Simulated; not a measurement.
System: TiGa15P16 (cell charge +1, with a compensating background) (cell with a defect).

The calculation's input:

```
crystal:
  lattice:
    - [-5.5051169544, 5.5051169544, -5.5051169544]
    - [5.5051169544, -5.5051169544, -5.5051169544]
    - [-5.5051169544, -5.5051169544, 5.5051169544]
  atoms:
    - { symbol: Ti, position: [0.4954825227, 0.2501486749, 0.2500072317], spin: 2.0 }
    - { symbol: Ga, position: [0.2480799791, 0.2502985404, 0.5009395761] }
    - { symbol: Ga, position: [-0.0004802595, 0.2503821037, 0.7499646966] }
    - { symbol: Ga, position: [0.7506555353, -0.0007167275, 0.2498207389] }
    - { symbol: Ga, position: [0.750552784, 0.2504008487, -0.0015529681] }
    - { symbol: Ga, position: [0.4995037349, -0.0009466064, 0.5007968646] }
    - { symbol: Ga, position: [0.2485931513, -0.00076945, 0.7476015868] }
    - { symbol: Ga, position: [-0.000443178, 0.7504403756, 0.2498478512] }
    - { symbol: Ga, position: [0.9972133415, 0.9992295493, 0.9988108408] }
    - { symbol: Ga, position: [0.7511125118, 0.7529047403, 0.501348242] }
    - { symbol: Ga, position: [0.4995110715, 0.7503330491, 0.7497919548] }
    - { symbol: Ga, position: [0.2484441383, 0.5014345375, 0.2498535745] }
    - { symbol: Ga, position: [0.2485237763, 0.7477713789, -0.0011659179] }
    - { symbol: Ga, position: [0.0019926952, 0.501679845, 0.5010710174] }
    - { symbol: Ga, position: [0.7507663562, 0.501604368, 0.7520119749] }
    - { symbol: Ga, position: [0.4997442428, 0.5014917972, -0.0014258932] }
    - { symbol: P, position: [0.4939100432, -0.0033927941, 0.2459732655] }
    - { symbol: P, position: [0.2491317928, -8.32369e-05, 0.4988600243] }
    - { symbol: P, position: [0.0003977666, 0.0016536407, 0.75066742] }
    - { symbol: P, position: [0.7500307892, 0.7499077383, 0.2499259577] }
    - { symbol: P, position: [0.7484840352, -7.85653e-05, -0.000655329] }
    - { symbol: P, position: [0.4996846008, 0.7497871314, 0.5003473077] }
    - { symbol: P, position: [0.2506355656, 0.7509335051, 0.7505229422] }
    - { symbol: P, position: [-0.0009655138, 0.5008234861, 0.2497785521] }
    - { symbol: P, position: [0.0001591923, 0.7508545587, 0.0008496452] }
    - { symbol: P, position: [0.7522728753, 0.5049740365, 0.5038765614] }
    - { symbol: P, position: [0.4995200359, 0.5007826856, 0.7491425817] }
    - { symbol: P, position: [0.2469656194, 0.2517844413, 0.2501975476] }
    - { symbol: P, position: [0.2491151368, 0.4990321521, -0.0006960775] }
    - { symbol: P, position: [-0.0011087082, 0.2504223968, 0.5004620802] }
    - { symbol: P, position: [0.7500282771, 0.25038179, 0.7491396272] }
    - { symbol: P, position: [0.5050536893, 0.2517326213, -0.0023735377] }
  host:
    lattice:
      - [0.0, 2.7525584772, 2.7525584772]
      - [2.7525584772, 0.0, 2.7525584772]
      - [2.7525584772, 2.7525584772, 0.0]
    atoms:
      - { symbol: Ga, position: [0.0, 0.0, 0.0] }
      - { symbol: P, position: [0.75, 0.75, 0.75] }
total_charge: 1
basis:
  ecutwfc: 420
  xc_grid: 2
kpoints:
  mp_grid: { grid: [2, 2, 2], shift: [0.5, 0.5, 0.5] }
hamiltonian:
  xc: pbe
scf:
  occupations: { method: gaussian, width: 0.01 }
output:
  forces: true
  stress: false
  eigenvalues: true
  populations: true
  charged_corrections:
    defect_position: [0.5, 0.25, 0.25]
    epsilon: [[12.8536, 0.0, 0.0], [0.0, 12.8536, 0.0], [0.0, 0.0, 12.8536]]
  write_density: true
  write_potential: true
  elf: true
  volumetric_format: npy
magnetization:
  spin_polarized: true
relax:
  adjacent_minimum: "off"
  f_tol: 0.025
  max_steps: 45
```

Command:

```sh
dft run input.yaml --threads 4 --pin off --max-ram 8192MiB --backend cpu --events-out ev --progress --plain --runs-dir out
```

The fields are those of the relaxed geometry.

The program warned that a starting moment wasn't kept; spin-polarised, but the moments vanished.

The calculation used an electronic-structure code, DFT PBE, scalar-relativistic, plane waves, PAW.

Question: What will maps of the valence pseudo-density and electron localisation function show?

Answer: Ga–P (2.38 Å): ρ at the midpoint is about 0.53 e/Å³; the ELF peaks at about 0.90 in the valence shell of P, 0.9 Å from its nucleus, and is about 0.75 at the midpoint.
Ti–P (2.40 Å): the density is about 0.55 e/Å³ at the midpoint; the ELF peaks at about 0.95 in the valence shell of P, 0.7 Å from its nucleus, and is about 0.70 at the midpoint.

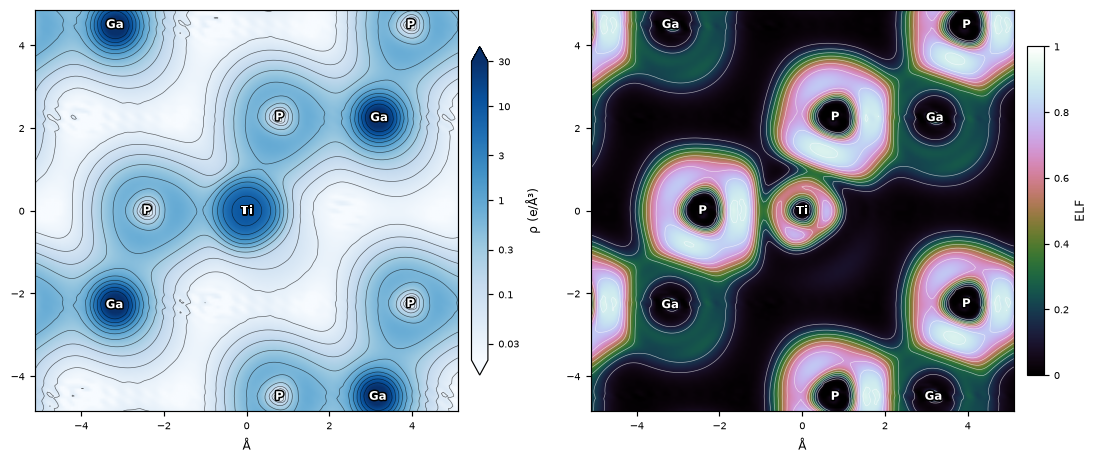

Computed valence pseudo-density and electron localisation function on the (11̄0) plane of the calculation cell, in this order. 

Timing: the PBE relaxation behind this (32 atoms in its input) needed 2.6 min (wall time) on 4 threads of Intel Xeon Platinum 8375C (Ice Lake), with a peak memory of 2.7 GiB. The machine was shared, and the program was a development build.
